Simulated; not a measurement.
Consider this structure.

```yaml
crystal:
  lattice:
    - [3.76047, 0.00000, 0.00000]
    - [-1.88023, 3.25666, 0.00000]
    - [0.00000, 0.00000, 18.43831]
  atoms:
    - { symbol: Ga, position: [0.00000, 0.00000, 0.00262] }
    - { symbol: Ga, position: [0.33333, 0.66667, 0.16396] }
    - { symbol: P, position: [0.33333, 0.66667, 0.04126] }
    - { symbol: As, position: [0.66667, 0.33333, 0.20883] }
    - { symbol: Ga, position: [0.66667, 0.33333, 0.33595] }
    - { symbol: Ga, position: [0.00000, 0.00000, 0.49729] }
    - { symbol: P, position: [0.00000, 0.00000, 0.37459] }
    - { symbol: As, position: [0.33333, 0.66667, 0.54217] }
    - { symbol: Ga, position: [0.33333, 0.66667, 0.66928] }
    - { symbol: Ga, position: [0.66667, 0.33333, 0.83063] }
    - { symbol: P, position: [0.66667, 0.33333, 0.70792] }
    - { symbol: As, position: [0.00000, 0.00000, 0.87550] }
```

> What would you see if this were drawn?

The solid is Ga$_{2}$AsP. It takes space group R3m (No. 160) on a rhombohedral (trigonal R) lattice. The cell has 12 atoms, namely 6 Ga, 3 As, 3 P. Around each P lie four Ga in a tetrahedral arrangement at 2.26 to 2.29 Å. Each As atom has four Ga in a tetrahedral arrangement at 2.32 to 2.34 Å around it. Ga takes two kinds of site: 3a with three P and one As in a tetrahedral arrangement (2.29 Å to P, 2.34 Å to As); 3a with three As and one P in a tetrahedral arrangement (2.32 Å to As, 2.26 Å to P). The bonds build a three-dimensional framework.

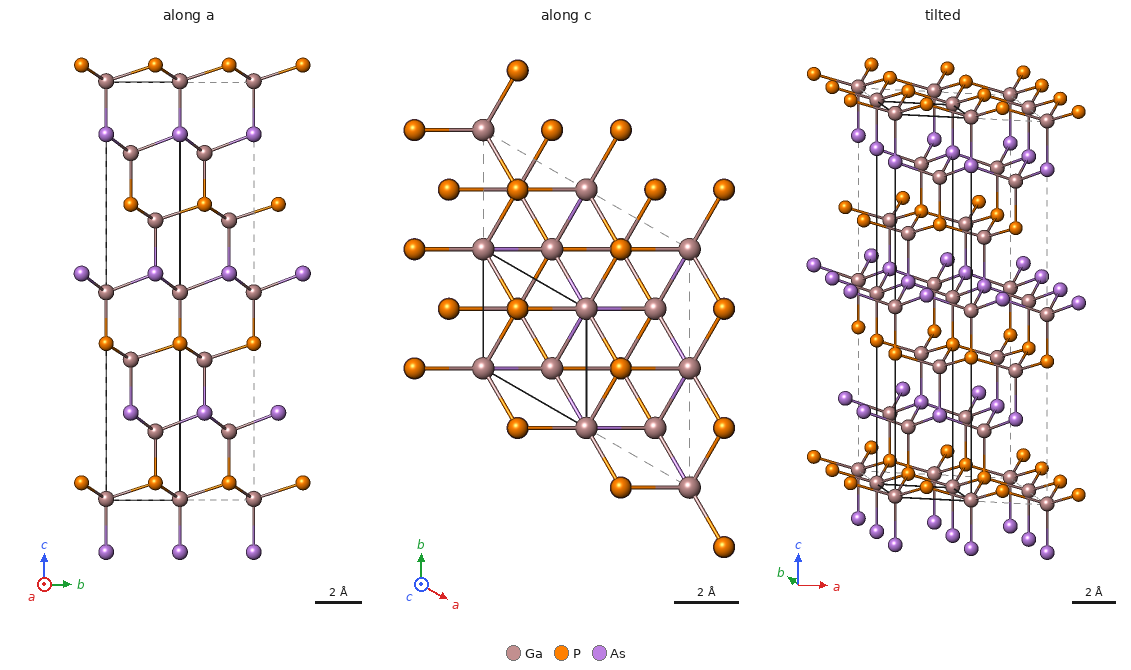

Ball-and-stick drawing of the structure, looking along the a axis, along the c axis and slightly off an axis. A 2×2×1 array of cells is drawn; the conventional unit cell has the solid edges. Some atoms of the next cells are drawn as well. Colours: gallium pink, arsenic purple, phosphorus orange.

The structure was taken from a structure listed in the Materials Project. The cell was then strained or its atoms displaced on purpose. A calculation with the program used it as input.

Cost: the LDA phonon run behind this took 19 min of wall time on 2 threads of Arm Neoverse V2, with a peak memory of 4.4 GiB. Launch command: `dft run input.yaml --threads 2 --pin off --max-ram 6144MiB --backend cpu --events-out ev --progress --plain --runs-dir out`. The host was shared with other jobs. The program was a development build.
